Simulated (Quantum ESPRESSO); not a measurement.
**NbRu: geometry relaxation (part 3 of 3)**

Continued. System: NbRu (P1, 2 atoms in the cell). Method: Kohn-Sham DFT of a periodic cell, PBEsol, PseudoDojo 0.4.1 SR LDA standard, no spin polarisation (Quantum ESPRESSO 7.5); cutoff 1197.3 eV, 6×6×3 k-mesh, methfessel-paxton of 0.2 eV. The structure derives from a Materials Project entry.

Geometry of the input (Å; fractional positions):
```
2.3289  -1.6371  0.0000
2.3289  1.6371  0.0000
-0.0145  0.0000  4.2371
Nb 0.0124  0.0012  0.9920
Ru 0.4876  0.4988  0.5080
```

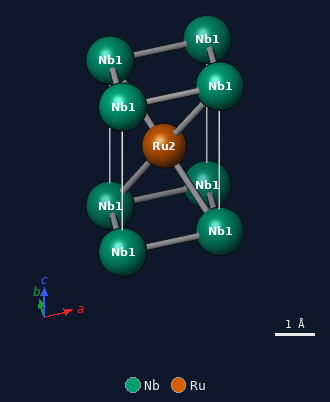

**Figure 1.** The geometry at step 6 of the log (ball-and-stick view of the cell of the calculation, seen at an oblique angle; atoms are numbered from 1 in the order of the input).

### The program's output, continued
```
   -52.5353 -34.9356 -22.7137 -22.6090 -22.4789 -11.3572 -11.1120 -10.8496
    16.1140  16.7558  17.1658  17.5258  17.6694  19.0452  19.4928  20.4915
    21.7192  22.2712  23.7725  28.2551  30.4930  31.7027

          k =-0.1019-0.4347 0.2236 (  3046 PWs)   bands (ev):

   -52.5352 -34.9341 -22.7254 -22.6180 -22.4794 -11.3336 -11.0848 -10.8399
    15.6864  16.0533  16.6635  17.2659  18.1841  19.1681  20.1807  21.1605
    22.0231  22.9397  24.2521  27.1218  29.9956  31.8110

          k =-0.1019-0.4347-0.2243 (  3038 PWs)   bands (ev):

   -52.5352 -34.9341 -22.7254 -22.6180 -22.4794 -11.3337 -11.0849 -10.8398
    15.6872  16.0635  16.6758  17.2563  18.1809  19.1497  20.1836  21.1722
    22.0089  22.9315  24.2585  27.1156  29.9637  31.8571

          k = 0.0000-0.2898 0.0000 (  3031 PWs)   bands (ev):

   -52.5503 -34.9948 -22.6320 -22.6264 -22.4127 -11.1537 -10.9749 -10.7557
    14.8357  16.4505  16.5808  17.9869  18.5897  19.3118  19.3654  19.4978
    20.7700  22.3153  23.4292  29.0917  30.0539  31.8465

          k = 0.0000-0.2898 0.2240 (  3033 PWs)   bands (ev):

   -52.5502 -34.9950 -22.6396 -22.6277 -22.4125 -11.1531 -10.9509 -10.7552
    15.4441  16.6191  16.8182  17.2737  17.5358  17.9913  19.9560  20.5130
    21.9228  22.3355  23.1137  26.1159  32.7410  32.9838

          k = 0.4075 0.0000 0.0014 (  3041 PWs)   bands (ev):

   -52.5258 -34.8996 -22.6593 -22.6151 -22.6086 -11.3602 -11.0329 -10.9872
    15.0726  15.2561  15.8382  16.4292  18.6857  19.6117  21.1592  22.0501
    22.2222  22.9924  24.5183  28.9156  30.1810  30.7446

          k = 0.4075 0.0000 0.2253 (  3048 PWs)   bands (ev):

   -52.5257 -34.9021 -22.6571 -22.6149 -22.5959 -11.3621 -11.0733 -11.0012
    15.9490  16.1979  16.3064  17.5212  17.5965  19.5128  19.5956  21.4574
    21.8045  22.9545  23.4910  25.1389  32.2903  33.6485

          k = 0.4075 0.0000-0.2226 (  3050 PWs)   bands (ev):

   -52.5257 -34.9021 -22.6571 -22.6145 -22.5963 -11.3623 -11.0732 -11.0012
    15.9483  16.2028  16.3190  17.5254  17.5870  19.5079  19.5884  21.4438
    21.8013  22.9606  23.4459  25.2107  32.2937  33.6751

          k =-0.1019-0.7245-0.0003 (  3038 PWs)   bands (ev):

   -52.5177 -34.8672 -22.7215 -22.6361 -22.5951 -11.5291 -11.0824 -11.0143
    15.3207  15.4616  15.5157  16.3224  18.8649  20.7242  21.7639  22.2281
    22.6971  23.1699  25.3620  27.4186  30.1939  30.9678

          k =-0.1019-0.7245 0.2236 (  3047 PWs)   bands (ev):

   -52.5176 -34.8684 -22.7230 -22.6352 -22.5895 -11.5322 -11.0892 -11.0318
    15.8590  16.1458  16.3038  17.1678  17.8406  19.1632  20.5147  21.4166
    22.2967  23.5703  25.9642  27.5871  30.0683  30.5150

          k =-0.1019-0.7245-0.2243 (  3048 PWs)   bands (ev):

   -52.5176 -34.8684 -22.7229 -22.6354 -22.5895 -11.5324 -11.0890 -11.0319
    15.8581  16.1524  16.3140  17.1743  17.8295  19.1520  20.5126  21.4101
    22.2951  23.5494  25.9653  27.6368  30.0758  30.5340

          k =-0.0000-0.5796-0.0000 (  3041 PWs)   bands (ev):

   -52.5224 -34.8854 -22.7074 -22.6104 -22.5951 -11.3439 -11.2069 -11.0541
    16.0299  16.0577  16.5632  16.7095  17.9849  20.7001  21.0057  21.2303
    22.2694  22.3868  24.4673  27.6644  28.9422  32.9807

          k =-0.0000-0.5796 0.2240 (  3047 PWs)   bands (ev):

   -52.5223 -34.8845 -22.7162 -22.6097 -22.6004 -11.3471 -11.1870 -11.0397
    16.1682  16.3497  16.6412  17.2809  17.5794  18.6293  20.9430  21.0814
    22.3922  22.9369  26.6379  29.0813  29.1649  29.8075

          k =-0.6112 0.0000-0.0021 (  3008 PWs)   bands (ev):

   -52.5118 -34.8442 -22.7125 -22.6996 -22.5905 -11.6375 -11.1015 -10.9810
    14.7860  14.9254  14.9822  16.1117  20.9461  21.2150  21.6034  22.5178
    23.5362  24.3837  25.4083  28.0498  28.9135  29.4326

          k =-0.6112 0.0000 0.2219 (  3074 PWs)   bands (ev):

   -52.5117 -34.8463 -22.7111 -22.6973 -22.5801 -11.6442 -11.1163 -11.0183
    15.5523  15.7953  15.9296  17.2702  18.1648  19.7437  21.1716  21.2479
    22.1302  25.3414  25.7545  27.9341  28.4330  30.9870

          k =-0.1019 0.1449-0.0003 (  3031 PWs)   bands (ev):

   -52.5596 -35.0310 -22.6503 -22.5810 -22.3582 -11.1638 -10.8397 -10.5384
    13.7099  15.4524  16.6401  17.5199  18.3603  19.2083  19.6129  20.7804
    20.8528  22.6869  23.1835  27.0050  31.2393  32.2506

          k =-0.1019 0.1449-0.2243 (  3027 PWs)   bands (ev):

   -52.5594 -35.0336 -22.6373 -22.5825 -22.3580 -11.2018 -10.8372 -10.5392
    14.6866  15.8875  16.8829  17.7905  17.9881  18.7811  19.2947  19.9854
    21.0119  22.2187  22.8281  24.1415  33.2787  34.8049

          k =-0.1019 0.1449 0.2236 (  3028 PWs)   bands (ev):

   -52.5594 -35.0336 -22.6373 -22.5826 -22.3580 -11.2017 -10.8372 -10.5392
    14.6807  15.8817  16.8825  17.8043  17.9880  18.7776  19.2949  19.9776
    21.0191  22.2257  22.8450  24.1337  33.2994  34.7764

          k =-0.2037 0.2898-0.0007 (  3026 PWs)   bands (ev):

   -52.5434 -34.9676 -22.7049 -22.6227 -22.4023 -11.3445 -11.1301 -10.5794
    15.3922  16.3773  17.1619  17.2747  18.0250  18.3168  19.5732  20.1214
    22.2575  22.5820  23.1082  28.8278  30.4441  30.9128

          k =-0.2037 0.2898-0.2247 (  3037 PWs)   bands (ev):

   -52.5432 -34.9674 -22.7140 -22.6241 -22.4026 -11.3257 -11.1223 -10.5742
    15.1317  15.7493  16.9210  17.3259  18.4140  19.3638  19.9384  20.3881
    22.1494  22.7967  23.1825  25.6307  30.9621  33.2926

          k =-0.2037 0.2898 0.2233 (  3041 PWs)   bands (ev):

   -52.5432 -34.9674 -22.7139 -22.6243 -22.4026 -11.3259 -11.1221 -10.5742
    15.1286  15.7391  16.9244  17.3309  18.4176  19.3603  19.9398  20.3854
    22.1494  22.8053  23.1978  25.6309  30.9889  33.2663

          k = 0.3056-0.4347 0.0010 (  3028 PWs)   bands (ev):

   -52.5352 -34.9355 -22.7760 -22.6088 -22.4139 -11.5910 -11.1131 -10.5942
    15.9714  16.6229  17.0303  17.6853  17.9241  18.4617  19.3685  20.1412
    22.2386  23.4228  23.7468  26.9985  30.9360  32.9588

          k = 0.3056-0.4347-0.2229 (  3045 PWs)   bands (ev):

   -52.5351 -34.9339 -22.7876 -22.6184 -22.4151 -11.5640 -11.0836 -10.5851
    15.0787  15.2648  16.7162  17.1061  19.7277  19.9021  20.5904  20.8071
    22.9131  23.1604  23.4065  25.6201  30.4624  31.2775

          k =-0.3056 0.1449-0.0010 (  3043 PWs)   bands (ev):

   -52.5387 -34.9497 -22.6742 -22.6226 -22.4748 -11.2596 -11.0908 -10.7453
    15.2364  15.9845  16.7927  17.0420  17.1868  18.1904  20.4629  21.2670
    21.8857  22.8404  23.5851  29.4997  30.2157  31.2498

          k =-0.3056 0.1449-0.2250 (  3043 PWs)   bands (ev):

   -52.5385 -34.9516 -22.6771 -22.6131 -22.4742 -11.2561 -11.1168 -10.7493
    15.6497  16.2459  16.7764  17.3629  17.9885  18.9657  19.3994  20.2207
    21.7653  22.9026  23.0735  24.9711  32.1981  33.9427

          k =-0.3056 0.1449 0.2229 (  3036 PWs)   bands (ev):

   -52.5385 -34.9515 -22.6769 -22.6134 -22.4741 -11.2565 -11.1164 -10.7493
    15.6426  16.2487  16.7806  17.3759  17.9845  18.9570  19.3927  20.2195
    21.7706  22.8796  23.0777  25.0128  32.2066  33.9343

          k = 0.2037-0.5796 0.0007 (  3051 PWs)   bands (ev):

   -52.5294 -34.9129 -22.7578 -22.6042 -22.4887 -11.5360 -11.0803 -10.7990
    16.4267  16.5690  16.9068  16.9363  16.9657  18.2802  20.6064  21.4368
    22.2975  22.4799  24.9993  26.9931  31.4063  32.6126

          k = 0.2037-0.5796-0.2233 (  3039 PWs)   bands (ev):

   -52.5293 -34.9122 -22.7661 -22.6087 -22.4892 -11.5204 -11.0676 -10.7927
    15.5853  15.6870  16.7966  17.6477  18.0495  19.1413  20.1855  21.2072
    22.0748  23.4582  25.4634  25.8783  30.2578  31.2622

          k = 0.2037-0.5796 0.2247 (  3037 PWs)   bands (ev):

   -52.5293 -34.9122 -22.7660 -22.6089 -22.4891 -11.5207 -11.0675 -10.7927
    15.5867  15.6916  16.8159  17.6391  18.0407  19.1323  20.1925  21.1982
    22.0606  23.4364  25.4973  25.8850  30.2769  31.2544

          k = 0.1019-0.4347 0.0003 (  3042 PWs)   bands (ev):

   -52.5353 -34.9356 -22.7137 -22.6090 -22.4789 -11.3572 -11.1120 -10.8496
    16.1139  16.7558  17.1660  17.5258  17.6692  19.0452  19.4928  20.4915
    21.7192  22.2712  23.7725  28.2551  30.4930  31.7027

          k = 0.1019-0.4347-0.2236 (  3046 PWs)   bands (ev):

   -52.5352 -34.9341 -22.7254 -22.6180 -22.4794 -11.3336 -11.0848 -10.8399
    15.6864  16.0533  16.6635  17.2659  18.1841  19.1680  20.1807  21.1605
    22.0232  22.9397  24.2520  27.1218  29.9956  31.8110

          k = 0.1019-0.4347 0.2243 (  3038 PWs)   bands (ev):

   -52.5352 -34.9341 -22.7254 -22.6180 -22.4794 -11.3337 -11.0849 -10.8398
    15.6872  16.0635  16.6759  17.2563  18.1808  19.1497  20.1835  21.1722
    22.0089  22.9315  24.2585  27.1156  29.9637  31.8572

          k =-0.0000-0.2898-0.2240 (  3033 PWs)   bands (ev):

   -52.5502 -34.9950 -22.6396 -22.6277 -22.4125 -11.1531 -10.9509 -10.7552
    15.4441  16.6191  16.8182  17.2738  17.5357  17.9913  19.9560  20.5130
    21.9228  22.3355  23.1137  26.1159  32.7410  32.9839

          k = 0.1019-0.7245 0.0003 (  3038 PWs)   bands (ev):

   -52.5177 -34.8672 -22.7215 -22.6361 -22.5951 -11.5291 -11.0824 -11.0143
    15.3207  15.4617  15.5157  16.3223  18.8649  20.7244  21.7638  22.2282
    22.6971  23.1698  25.3620  27.4186  30.1938  30.9678

          k = 0.1019-0.7245-0.2236 (  3047 PWs)   bands (ev):

   -52.5176 -34.8684 -22.7230 -22.6352 -22.5895 -11.5322 -11.0892 -11.0318
    15.8591  16.1455  16.3041  17.1677  17.8407  19.1633  20.5148  21.4167
    22.2966  23.5703  25.9642  27.5871  30.0683  30.5150

          k = 0.1019-0.7245 0.2243 (  3048 PWs)   bands (ev):

   -52.5176 -34.8684 -22.7229 -22.6354 -22.5895 -11.5324 -11.0890 -11.0319
    15.8582  16.1522  16.3142  17.1744  17.8295  19.1520  20.5125  21.4101
    22.2951  23.5494  25.9653  27.6368  30.0758  30.5341

          k =-0.0000-0.5796-0.2240 (  3047 PWs)   bands (ev):

   -52.5223 -34.8845 -22.7162 -22.6097 -22.6004 -11.3471 -11.1870 -11.0397
    16.1682  16.3497  16.6412  17.2809  17.5794  18.6294  20.9431  21.0815
    22.3922  22.9369  26.6379  29.0813  29.1649  29.8075

     the Fermi energy is    19.9976 ev

!    total energy              =    -327.02702804 Ry
     estimated scf accuracy    <          1.0E-12 Ry
     smearing contrib. (-TS)   =      -0.00027892 Ry
     internal energy E=F+TS    =    -327.02674912 Ry

     The total energy is F=E-TS. E is the sum of the following terms:
     one-electron contribution =     -59.76939983 Ry
     hartree contribution      =      48.15525923 Ry
     xc contribution           =     -60.11333546 Ry
     ewald contribution        =    -255.29927306 Ry

     convergence has been achieved in   7 iterations

     Forces acting on atoms (cartesian axes, Ry/au):

     atom    1 type  1   force =     0.00016336    0.00032126    0.00013815
     atom    2 type  2   force =    -0.00016336   -0.00032126   -0.00013815

     Total force =     0.000546     Total SCF correction =     0.000003
     Energy error            =      2.7E-06 Ry
     Gradient error          =      3.2E-04 Ry/Bohr

     bfgs converged in  13 scf cycles and  12 bfgs steps
     (criteria: energy <  1.0E-05 Ry, force <  4.0E-04 Ry/Bohr)

     End of BFGS Geometry Optimization

     Final energy             =    -327.0270280360 Ry

     File ./tmp/pwscf.bfgs deleted, as requested
Begin final coordinates

ATOMIC_POSITIONS (crystal)
Nb               0.0014858311       -0.0017500440        0.9999517186
Ru               0.4985141689        0.5017500440        0.5000482814
End final coordinates

=------------------------------------------------------------------------------=
   JOB DONE.
=------------------------------------------------------------------------------=
```

### Trajectory as extended XYZ (Å, eV, eV/Å), 13 frames, from step=0 to step=12
```
2
Lattice="2.3289 -1.6371 0.0000 2.3289 1.6371 0.0000 -0.0145 0.0000 4.2371" Properties=species:S:1:pos:R:3:forces:R:3 step=0 energy=-4449.40218
Nb    0.0173   -0.0182    4.2030   -0.2129   0.0355   0.5864
Ru    2.2899    0.0182    2.1526    0.2129  -0.0355  -0.5864
2
Lattice="2.3289 -1.6371 0.0000 2.3289 1.6371 0.0000 -0.0145 0.0000 4.2371" Properties=species:S:1:pos:R:3:forces:R:3 step=1 energy=-4449.41560
Nb    0.0129   -0.0175    4.2151   -0.1844   0.0317   0.3770
Ru    2.2943    0.0175    2.1405    0.1844  -0.0317  -0.3770
2
Lattice="2.3289 -1.6371 0.0000 2.3289 1.6371 0.0000 -0.0145 0.0000 4.2371" Properties=species:S:1:pos:R:3:forces:R:3 step=2 energy=-4449.42448
Nb    0.0067   -0.0164    4.2278   -0.1436   0.0284   0.1584
Ru    2.3005    0.0164    2.1278    0.1436  -0.0284  -0.1584
2
Lattice="2.3289 -1.6371 0.0000 2.3289 1.6371 0.0000 -0.0145 0.0000 4.2371" Properties=species:S:1:pos:R:3:forces:R:3 step=3 energy=-4449.42784
Nb   -0.0016   -0.0149    4.2396   -0.0877   0.0250  -0.0441
Ru    2.3088    0.0149    2.1160    0.0877  -0.0250   0.0441
2
Lattice="2.3289 -1.6371 0.0000 2.3289 1.6371 0.0000 -0.0145 0.0000 4.2371" Properties=species:S:1:pos:R:3:forces:R:3 step=4 energy=-4449.42827
Nb   -0.0044   -0.0141    4.2401   -0.0687   0.0237  -0.0518
Ru    2.3116    0.0141    2.1156    0.0687  -0.0237   0.0518
2
Lattice="2.3289 -1.6371 0.0000 2.3289 1.6371 0.0000 -0.0145 0.0000 4.2371" Properties=species:S:1:pos:R:3:forces:R:3 step=5 energy=-4449.42871
Nb   -0.0075   -0.0132    4.2396   -0.0480   0.0219  -0.0435
Ru    2.3147    0.0132    2.1160    0.0480  -0.0219   0.0435
2
Lattice="2.3289 -1.6371 0.0000 2.3289 1.6371 0.0000 -0.0145 0.0000 4.2371" Properties=species:S:1:pos:R:3:forces:R:3 step=6 energy=-4449.42914
Nb   -0.0119   -0.0117    4.2384   -0.0180   0.0191  -0.0219
Ru    2.3191    0.0117    2.1173    0.0180  -0.0191   0.0219
2
Lattice="2.3289 -1.6371 0.0000 2.3289 1.6371 0.0000 -0.0145 0.0000 4.2371" Properties=species:S:1:pos:R:3:forces:R:3 step=7 energy=-4449.42927
Nb   -0.0153   -0.0101    4.2371    0.0057   0.0162  -0.0001
Ru    2.3225    0.0101    2.1185   -0.0057  -0.0162   0.0001
2
Lattice="2.3289 -1.6371 0.0000 2.3289 1.6371 0.0000 -0.0145 0.0000 4.2371" Properties=species:S:1:pos:R:3:forces:R:3 step=8 energy=-4449.42928
Nb   -0.0154   -0.0096    4.2370    0.0065   0.0154   0.0020
Ru    2.3226    0.0096    2.1187   -0.0065  -0.0154  -0.0020
2
Lattice="2.3289 -1.6371 0.0000 2.3289 1.6371 0.0000 -0.0145 0.0000 4.2371" Properties=species:S:1:pos:R:3:forces:R:3 step=9 energy=-4449.42930
Nb   -0.0155   -0.0091    4.2369    0.0066   0.0145   0.0032
Ru    2.3227    0.0091    2.1187   -0.0066  -0.0145  -0.0032
2
Lattice="2.3289 -1.6371 0.0000 2.3289 1.6371 0.0000 -0.0145 0.0000 4.2371" Properties=species:S:1:pos:R:3:forces:R:3 step=10 energy=-4449.42932
Nb   -0.0154   -0.0083    4.2369    0.0063   0.0131   0.0039
Ru    2.3226    0.0083    2.1188   -0.0063  -0.0131  -0.0039
2
Lattice="2.3289 -1.6371 0.0000 2.3289 1.6371 0.0000 -0.0145 0.0000 4.2371" Properties=species:S:1:pos:R:3:forces:R:3 step=11 energy=-4449.42935
Nb   -0.0153   -0.0071    4.2369    0.0055   0.0112   0.0040
Ru    2.3225    0.0071    2.1188   -0.0055  -0.0112  -0.0040
2
Lattice="2.3289 -1.6371 0.0000 2.3289 1.6371 0.0000 -0.0145 0.0000 4.2371" Properties=species:S:1:pos:R:3:forces:R:3 step=12 energy=-4449.42939
Nb   -0.0151   -0.0053    4.2369    0.0042   0.0083   0.0036
Ru    2.3223    0.0053    2.1187   -0.0042  -0.0083  -0.0036
```

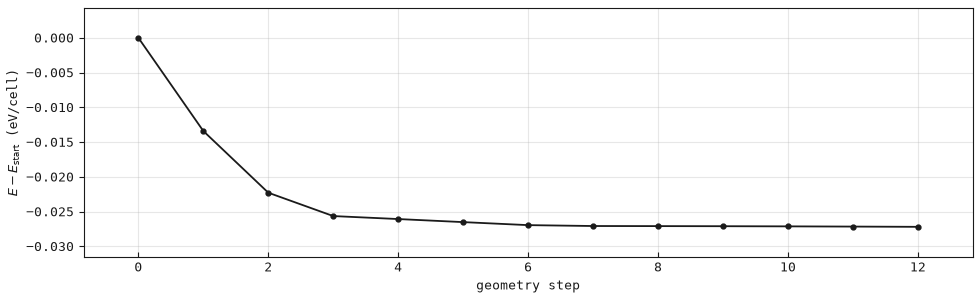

**Figure 2.** Progress of the relaxation, step by step (steps are counted from 0).

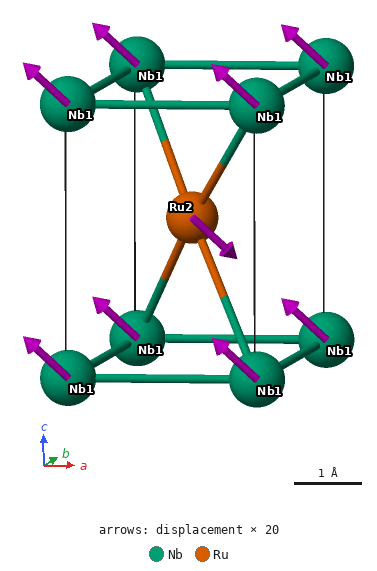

**Figure 3.** The starting structure with the displacements as pink arrows, magnified 20 times (ball-and-stick view of the cell of the calculation, seen slightly off an axis). Over 12 geometry steps the energy falls by 27.2 meV per cell of the calculation. Largest force component: 0.59 eV/Å at the start, 0.0083 eV/Å at the end. The largest moves, 0.049 Å, are those of Nb1 and Ru2. By element the largest moves are Nb 0.049 Å, Ru 0.049 Å. The cell doesn't change. Among the contacts that change: Nb1–Ru2 2.754 → 2.684 Å. The space group (tolerance 0.01 Å) goes from P1 (No. 1) to C2 (No. 5). (Atoms are counted from 1 in the order of the input.)

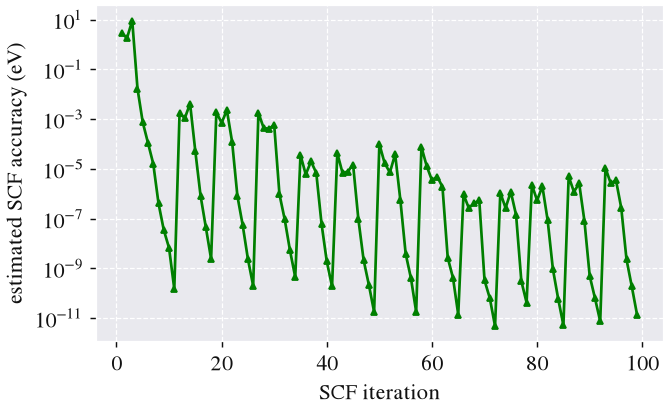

**Figure 4.** Convergence of the self-consistent field: estimated SCF accuracy against the iteration. The field takes 99 iterations in all.

### Summary

```csv
quantity,value
outcome,converged
space group (tolerance 0.01 Å),P1 (1) → C2 (5)
electrons treated,29
free energy,−4449.4294 eV
Fermi energy,19.998 eV
gap on the k-point mesh,none (metallic)
final volume,32.31 Å³
largest force (length of the vector) at the end,0.010 eV/Å
final cell,"a = 2.847 Å, b = 2.847 Å, c = 4.237 Å, α = 90.16°, β = 90.16°, γ = 70.21°"
wall time,11 min
peak memory,0.1 GiB
```

### Remarks

Further notes kept with the run: potentials made for another functional. Points of doubt noted for this run: coarse mesh; potentials made for another functional. The k-point mesh may be coarse for a cell of this size, so the results may not be converged.

Hardware: one thread of Intel Xeon Platinum 8259CL (Skylake/Cascade Lake). The host was shared with other jobs.
